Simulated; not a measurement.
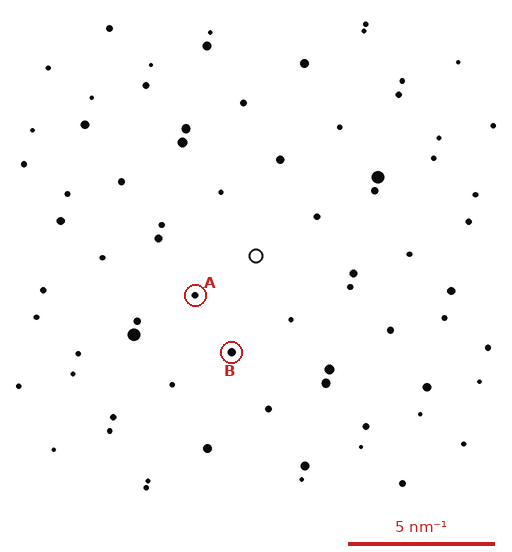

Simulated selected-area electron diffraction pattern (80 kV, kinematic approximation, thin crystal, B = 0.8 Å² for all atoms). Two individuals of a reflection twin are superposed (a geometric construction: whether this twin forms is not tested; the second individual is smaller and so fainter). Crystal: SmNi₅, space group P6/mmm (No. 191), a = 4.98 Å, c = 4.02 Å (hexagonal axes), zone axis [100]. Structure: coordinates from a relaxation (final pressure about -2.5 GPa) with DFT, PAW plane waves, pbe+U.

```
Ni Sm
1.0
     4.98076    0.00000    0.00000
    -2.49038    4.31346    0.00000
     0.00000    0.00000    4.01981
Ni Sm
5 1
Cartesian
  0.0000 2.8756 0.0000
  2.4904 1.4378 0.0000
  2.4904 0.0000 2.0099
  1.2452 2.1567 2.0099
  -1.2452 2.1567 2.0099
  0.0000 0.0000 0.0000
```

In the first individual spot A is 0 0 -1 and spot B is 0 1 -1.

Find the twin plane.

(01-1). The spot positions of the combined pattern are mirror-symmetric about the row through 0 1 -1 (d = 2.941 Å), which both individuals share, while a single individual has only symmetry 2mm without that mirror line. Friedel's law adds a mirror line at right angles, along which no low-index reflection lies.

Which other reflections coincide?

Within the frame only the reflections of the common row coincide.

Timing: the run behind this (6 atoms in its input) took 14 min of wall time on 2 threads of Arm Neoverse V1. Command: `dft run input.yaml --threads 2 --pin off --max-ram 4096MiB --backend cpu --events-out ev --progress --plain --runs-dir out`. The host was shared with other jobs. The program was a development build.
